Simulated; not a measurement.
Read the following structure.

Space group P3m1 (No. 156). a = 3.145 Å, b = 3.145 Å, c = 5.097 Å, α = 90.00°, β = 90.00°, γ = 120.00°
```
atom  site  symmetry       x       y       z
  Al    1a       3m.  0.0000  0.0000  0.9993
  Ga    1c       3m.  0.6667  0.3333  0.4972
   N    1c       3m.  0.6667  0.3333  0.1118
   N    1a       3m.  0.0000  0.0000  0.6282
```

**Say what kind of structure these coordinates give.**

The structure is one of AlGaN₂. Space group: P3m1 (No. 156). Lattice: primitive hexagonal. With Z = 1, the cell contains 1 Al, 1 Ga, 2 N. Each Al has four N in a tetrahedral arrangement at 1.89 to 1.90 Å. Around each Ga lie four N in a tetrahedral arrangement at 1.93 to 1.96 Å. N takes two kinds of site: 1c with three Al and one Ga in a tetrahedral arrangement (1.90 Å to Al, 1.96 Å to Ga); 1a with three Ga and one Al in a tetrahedral arrangement (1.93 Å to Ga, 1.89 Å to Al). The bonds build a three-dimensional framework.

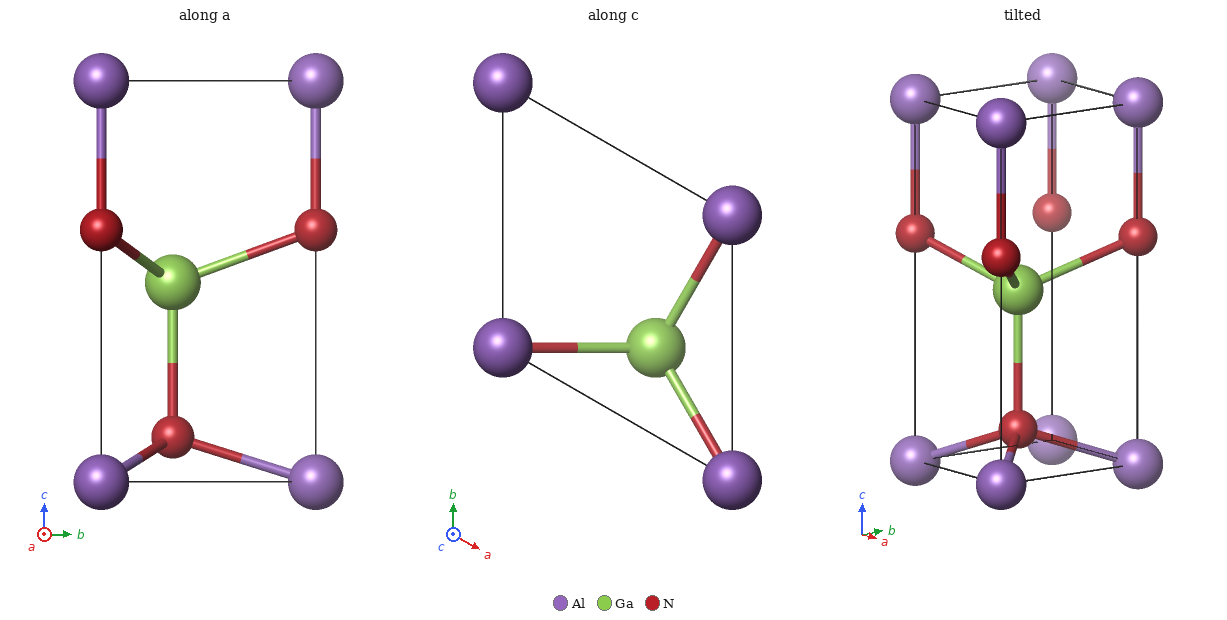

Ball-and-stick drawing of the structure, looking along the a axis, along the c axis and slightly off an axis. One conventional unit cell is framed, with atoms on its boundary repeated. Colours: aluminium purple, gallium green, nitrogen red.

Origin of the cell: a structure listed in the Materials Project. Earlier steps of the study, as a rule a relaxation of our own, may have changed the cell and positions, so they can lie some per cent off the listed ones. The program was used for an electronic-structure calculation on it.

A run of the r2SCAN single point behind this (4 atoms in its input) took 5.2 s (wall time) on one thread of Intel Xeon Platinum 8488C (Sapphire Rapids), with a peak memory of 0.47 GiB. Launch command: `dft run input.yaml --threads 1 --pin off --max-ram 2560MiB --backend cpu --events-out ev --progress --plain --runs-dir out`. The host was shared, and the program was a development build.
